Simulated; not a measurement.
## Two runs on Hf3N2

System: Hf3N2 (5 atoms in the cell).
Method of the first run: DFT r2SCAN, scalar-relativistic, plane waves, PAW, no spin polarisation.

The structure derives from a Materials Project entry. Text and figures count atoms from 1; the logs count them from 0 in places.

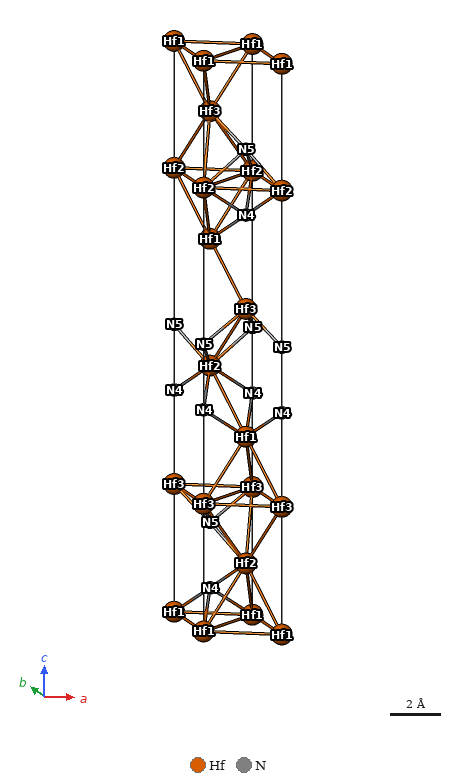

The structure as given in the input (ball-and-stick view of the cell 3 times as large as that of the calculation, set on its symmetry axes, seen slightly off an axis; atoms are numbered from 1 in the order of the input). Near neighbours in the crystal (not all of them lie inside the picture): Hf has 12 Hf at 3.19 to 3.26 Å and 3 N at 2.24 to 2.26 Å; Hf has 12 Hf at 3.19 to 3.26 Å and 6 N at 2.28 to 2.32 Å; N has 6 Hf at 2.24 to 2.32 Å.

The input, the first run:
```yaml
crystal:
  lattice:
    - [1.5940302385, 0.9203137873, 7.9652825928]
    - [-1.5940302385, 0.9203137873, 7.9652825928]
    - [0.0, -1.8406275747, 7.9652825928]
  atoms:
    - { symbol: Hf, position: [0.000926, 0.000926, 0.000926] }
    - { symbol: Hf, position: [0.223085, 0.223085, 0.223085] }
    - { symbol: Hf, position: [0.777106, 0.777106, 0.777106] }
    - { symbol: "N", position: [0.612484, 0.612484, 0.612484] }
    - { symbol: "N", position: [0.497499, 0.497499, 0.497499] }
basis:
  ecutwfc: 500
  ecutrho_ratio: 4
kpoints:
  mp_grid: { grid: [10, 10, 10] }
hamiltonian:
  xc: r2scan
scf:
  occupations: { method: gaussian, width: 0.05 }
output:
  forces: true
  stress: true
  eigenvalues: true
```

Launched with:
```bash
dft run input.yaml --threads 8 --pin off --max-ram 15360MiB --backend cpu --events-out ev --progress --plain --runs-dir out
```

Hardware: 8 threads of AMD EPYC (Zen 5), 64 GiB of memory available, shared host.

Output, shortened to warnings, some set-up lines, iterations and results (the first run):
```
Basis set: ecut = 500 eV, 1775 PW (Γ), FFT grids on a1−a3, a2−a3, a3, exchange–correlation on 96×96×240 points (64 copies of the dense FFT grid, shifted against one another)
Symmetry: 6 space group operations
k-points: 116 of 1000 (time reversal used)
Initial density: superposition of atomic densities (neutral atoms: chi_scale 0, normalization atom), corrected by the library's trained network
[...]
SCF iter   1: F=—  HF=-47976.230798 eV  |F-HF|=—  |Δ(HF+E_count)|=         —  Δρ=1.43e-2  dr2=3.26e-1  dr2_τ=2.78e-1  ethr=1.77e-3  ⟨swp⟩=4.6  Hψ=18416  notcnv=0  defer=52
SCF iter   2: F=—  HF=-47976.322796 eV  |F-HF|=—  |Δ(HF+E_count)|=   9.20e-2  Δρ=8.73e-3  dr2=1.35e-1  dr2_τ=3.66e-3  ethr=3.71e-4  ⟨swp⟩=2.0  Hψ=11409  notcnv=0  defer=407
SCF iter   3: F=—  HF=-47976.317068 eV  |F-HF|=—  |Δ(HF+E_count)|=   5.73e-3  Δρ=5.53e-3  dr2=6.30e-2  dr2_τ=1.20e-3  ethr=1.53e-4  ⟨swp⟩=3.0  Hψ=10033  notcnv=0  defer=407
SCF iter   4: F=—  HF=-47976.313800 eV  |F-HF|=—  |Δ(HF+E_count)|=   3.27e-3  Δρ=1.59e-3  dr2=6.07e-3  dr2_τ=1.77e-4  ethr=7.16e-5  ⟨swp⟩=2.0  Hψ=6742  notcnv=0  defer=407
SCF iter   5: F=—  HF=-47976.313343 eV  |F-HF|=—  |Δ(HF+E_count)|=   4.58e-4  Δρ=6.11e-4  dr2=3.61e-4  dr2_τ=2.57e-5  ethr=6.90e-6  ⟨swp⟩=2.0  Hψ=7175  notcnv=0  defer=407
SCF iter   6: F=—  HF=-47976.313402 eV  |F-HF|=—  |Δ(HF+E_count)|=   5.95e-5  Δρ=2.70e-4  dr2=7.97e-5  dr2_τ=9.66e-6  ethr=4.10e-7  ⟨swp⟩=2.0  Hψ=10415  notcnv=0  defer=407
SCF iter   7: F=—  HF=-47976.313317 eV  |F-HF|=—  |Δ(HF+E_count)|=   8.51e-5  Δρ=1.31e-4  dr2=2.62e-5  dr2_τ=2.50e-6  ethr=9.06e-8  ⟨swp⟩=2.0  Hψ=11240  notcnv=0  defer=407
SCF iter   8: F=—  HF=-47976.313319 eV  |F-HF|=—  |Δ(HF+E_count)|=   1.63e-6  Δρ=6.47e-5  dr2=3.13e-6  dr2_τ=1.58e-7  ethr=2.98e-8  ⟨swp⟩=2.0  Hψ=9708  notcnv=0  defer=407
SCF iter   9: F=—  HF=-47976.313319 eV  |F-HF|=—  |Δ(HF+E_count)|=   1.75e-7  Δρ=1.95e-5  dr2=3.69e-7  dr2_τ=4.14e-8  ethr=3.56e-9  ⟨swp⟩=2.0  Hψ=10722  notcnv=0  defer=407
SCF iter  10: F=—  HF=-47976.313319 eV  |F-HF|=—  |Δ(HF+E_count)|=   6.28e-8  Δρ=1.17e-5  dr2=1.17e-7  dr2_τ=1.71e-8  ethr=1.14e-10  ⟨swp⟩=10.1  Hψ=27291  notcnv=0
SCF iter  11: F=-47976.313319 eV  HF=-47976.313319 eV  |F-HF|=5.59e-8  |Δ(HF+E_count)|=   4.45e-8  Δρ=6.35e-6  dr2=3.12e-8  dr2_τ=2.92e-9  ethr=1.14e-10  ⟨swp⟩=5.0  Hψ=23442  …
SCF 1 converged in 11 iterations: F = -47976.313319 eV  dr2 = 3.12e-8
SCF converged after 11 iterations
Free energy (F): -47976.313319 eV
Harris-Foulkes:  -47976.313319 eV  (|F-HF|=5.59e-8)
Internal energy: -47976.310525 eV  (E = F + TS)
E sigma→0 (E₀):  -47976.311922 eV
Entropy (-TS):   -0.002794 eV (-0.559 meV/atom)
Fermi energy:    21.488419 eV
--- Per-component energies (eV) ---
  E_band       = 280.563281
  E_kinetic    = 1535.378620
  E_local      = -14859.611133  (includes V_loc(G=0)·N_el)
  E_nonlocal   = -3655.539928
  E_hartree    = 7016.423810
  E_xc         = -971.531965
  E_vxc        = -1051.528289  (∫ρ·V_xc dr)
  E_paw        = -21113.272352  (= ΣΔE_a)
  E_vpaw       = 4226.290004  (= ΣTr[D̂ρ^β])
  E_aug_tail   = 0.000032  (compensation charges beyond the density's cutoff)
  E_vtau       = 52.721664  (kinetic-family band-sum trace: ∫τ·v_τ [+ j·A + Jᵃ·Aᵃ] dr)
  E_ewald      = -15929.063044
  E_core_change = 0.905436  (= ΣΔE_core)
  E_smearing   = -0.002794  (= −TS)
  E_closure    = 0.000000  (closes the sum)
  Σ components = -47976.313319   (vs F -47976.313319, Δ=0.00e0)
--- Forces (eV/Å), atoms counted from 1 ---
  atom   1  Hf     0.00000000     0.00000000    -0.00613792
  atom   2  Hf     0.00000000     0.00000000    -0.00116184
  atom   3  Hf     0.00000000    -0.00000000     0.06752028
  atom   4  N      0.00000000     0.00000000    -0.03150025
  atom   5  N      0.00000000     0.00000000    -0.02880114
  max |Σ_I F_I| component: 8.09e-5 eV/Å
--- Stress (GPa, compression-positive) ---
       -1.610322       0.000000       0.000000
        0.000000      -1.610322       0.000000
        0.000000       0.000000      -2.499720
  P = ⅓ Tr σ = -1.9068 GPa (-19.068 kbar)
```

For the second run the input was changed thus:
```diff
-    - [1.5940302385, 0.9203137873, 7.9652825928]
-    - [-1.5940302385, 0.9203137873, 7.9652825928]
-    - [0.0, -1.8406275747, 7.9652825928]
+    - [1.594030238505, 0.9203137872972, 7.9652825928]
+    - [-1.594030238505, 0.9203137872972, 7.9652825928]
+    - [0.0, -1.840627574594, 7.9652825928]
+  hubbard: { sites: [{ species: Hf, l: d, u_eff: 2.0 }], double_counting: fll }
+  mixing: { algorithm: anderson, beta: 0.3 }
-  eigenvalues: true
```

What does this change do to the results?

The total energies belong to different models, so their difference says nothing on which is more stable or more accurate. The pressure goes from −1.91 to 0.93 GPa. The SCF takes 16 iterations against 11. The two runs start from different initial densities, which also moves the count.

Output, shortened to warnings, some set-up lines, iterations and results (the second run):
```
Basis set: ecut = 500 eV, 1775 PW (Γ), FFT grids on a1−a3, a2−a3, a3, exchange–correlation on 96×96×240 points (64 copies of the dense FFT grid, shifted against one another)
Symmetry: 6 space group operations
k-points: 116 of 1000 (time reversal used)
Initial density: superposition of atomic densities (chi_scale 0.1, normalization cell, long waves of neutral atoms under a Hubbard term (reshape's long-wave potential 1.00 eV rms, cloud 2.46 Å wide))
[...]
SCF iter   1: F=—  HF=-47970.903674 eV  |F-HF|=—  |Δ(HF+E_count)|=         —  Δρ=5.89e-2  dr2=1.42e1  dr2_τ=3.44e-1  ethr=3.10e-3  ⟨swp⟩=4.9  Hψ=17264  notcnv=0  defer=35
SCF iter   2: F=—  HF=-47970.691750 eV  |F-HF|=—  |Δ(HF+E_count)|=   2.12e-1  Δρ=4.76e-2  dr2=9.66e0  dr2_τ=4.83e-2  ethr=3.10e-3  ⟨swp⟩=2.0  Hψ=7550  notcnv=0  defer=338  …
SCF iter   3: F=—  HF=-47970.328126 eV  |F-HF|=—  |Δ(HF+E_count)|=   3.64e-1  Δρ=2.05e-2  dr2=2.41e0  dr2_τ=1.23e-2  ethr=3.10e-3  ⟨swp⟩=3.1  Hψ=7909  notcnv=0  defer=340  …
SCF iter   4: F=—  HF=-47970.098497 eV  |F-HF|=—  |Δ(HF+E_count)|=   2.30e-1  Δρ=1.51e-2  dr2=1.79e-1  dr2_τ=6.06e-3  ethr=2.74e-3  ⟨swp⟩=2.4  Hψ=7963  notcnv=0  defer=311  …
SCF iter   5: F=—  HF=-47970.195372 eV  |F-HF|=—  |Δ(HF+E_count)|=   9.69e-2  Δρ=7.21e-3  dr2=9.51e-2  dr2_τ=1.39e-3  ethr=2.04e-4  ⟨swp⟩=2.6  Hψ=11574  notcnv=0  defer=310  …
[... 7 lines ...]
SCF iter  13: F=—  HF=-47970.183720 eV  |F-HF|=—  |Δ(HF+E_count)|=   4.53e-6  Δρ=6.69e-5  dr2=6.64e-6  dr2_τ=2.32e-7  ethr=1.50e-8  ⟨swp⟩=2.0  Hψ=10802  notcnv=0  defer=303  …
SCF iter  14: F=—  HF=-47970.183720 eV  |F-HF|=—  |Δ(HF+E_count)|=   1.16e-7  Δρ=2.83e-5  dr2=4.22e-7  dr2_τ=1.92e-8  ethr=7.55e-9  ⟨swp⟩=2.0  Hψ=10814  notcnv=0  defer=303  …
SCF iter  15: F=—  HF=-47970.183720 eV  |F-HF|=—  |Δ(HF+E_count)|=   2.21e-7  Δρ=1.94e-5  dr2=1.96e-7  dr2_τ=8.75e-9  ethr=4.80e-10  ⟨swp⟩=2.0  Hψ=10261  notcnv=0  defer=303  …
SCF iter  16: F=-47970.183720 eV  HF=-47970.183720 eV  |F-HF|=2.62e-10  |Δ(HF+E_count)|=   1.32e-7  Δρ=8.88e-6  dr2=5.14e-8  dr2_τ=1.98e-9  ethr=1.14e-10  ⟨swp⟩=4.4  Hψ=22176 …
SCF 1 converged in 16 iterations: F = -47970.183720 eV  dr2 = 5.14e-8
SCF converged after 16 iterations
Stability not checked: this state was not tested for a lower state beside it, because the mixer in use, unlike msr1, does not test its closes by its own steps (another_mixer; see scf.mixing.algorithm and scf.lower_state_search)
Free energy (F): -47970.183720 eV
Harris-Foulkes:  -47970.183720 eV  (|F-HF|=2.62e-10)
Internal energy: -47970.181337 eV  (E = F + TS)
E sigma→0 (E₀):  -47970.182529 eV
Entropy (-TS):   -0.002383 eV (-0.477 meV/atom)
Fermi energy:    21.803441 eV
--- Per-component energies (eV) ---
  E_band       = 280.536544
  E_kinetic    = 1535.400383
  E_local      = -14856.075429  (includes V_loc(G=0)·N_el)
  E_nonlocal   = -3655.098180
  E_hartree    = 7013.003599
  E_xc         = -971.840084
  E_vxc        = -1051.773070  (∫ρ·V_xc dr)
  E_hubbard    = 6.090779  (on-site DFT+U / exact-exchange correction)
  E_vhub       = 3.595163  (the Hubbard potential's part of the band-sum identity)
  E_paw        = -21113.504829  (= ΣΔE_a)
  E_vpaw       = 4225.843894  (= ΣTr[D̂ρ^β])
  E_aug_tail   = 0.000032  (compensation charges beyond the density's cutoff)
  E_vtau       = 52.634544  (kinetic-family band-sum trace: ∫τ·v_τ [+ j·A + Jᵃ·Aᵃ] dr)
  E_ewald      = -15929.063044
  E_core_change = 0.905436  (= ΣΔE_core)
  E_smearing   = -0.002383  (= −TS)
  E_closure    = -0.000000  (closes the sum)
  Σ components = -47970.183720   (vs F -47970.183720, Δ=0.00e0)
--- Forces (eV/Å), atoms counted from 1 ---
  atom   1  Hf     0.00000000     0.00000000     0.07525775
  atom   2  Hf     0.00000000     0.00000000     0.03262952
  atom   3  Hf     0.00000000    -0.00000000    -0.02388511
  atom   4  N      0.00000000    -0.00000000    -0.02055994
  atom   5  N      0.00000000    -0.00000000    -0.06357138
  max |Σ_I F_I| component: 1.29e-4 eV/Å
--- Stress (GPa, compression-positive) ---
        1.058715       0.000000       0.000000
        0.000000       1.058715      -0.000000
        0.000000      -0.000000       0.667347
  P = ⅓ Tr σ = 0.9283 GPa (9.283 kbar)
Occupation matrices written to [file]
```

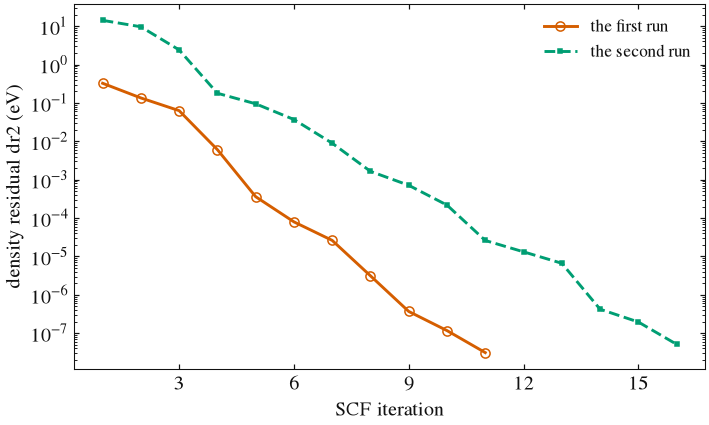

Convergence of the two runs: density residual dr2 against the SCF iteration. The first run takes 11 iterations in all, and the second run takes 16.

The two runs side by side:

| quantity | the first run | the second run |
| --- | --- | --- |
| outcome | converged | converged |
| free energy per atom (eV) | −9595.2627 | −9594.0367 |
| energy per atom, smearing taken to zero (eV) | −9595.2624 | −9594.0365 |
| gap on the mesh (eV) | 0.00 | – |
| pressure (GPa) | −1.91 | 0.93 |
| largest force (eV/Å) | 0.068 | 0.075 |
| SCF iterations | 11 | 16 |
| irreducible k-points | 116 | 116 |
| plane waves at Γ | 1775 | 1775 |
| wall time (shared host) | 4.1 s | 5.5 s |

For both runs: Spin–orbit coupling is left out, which matters for Hf.
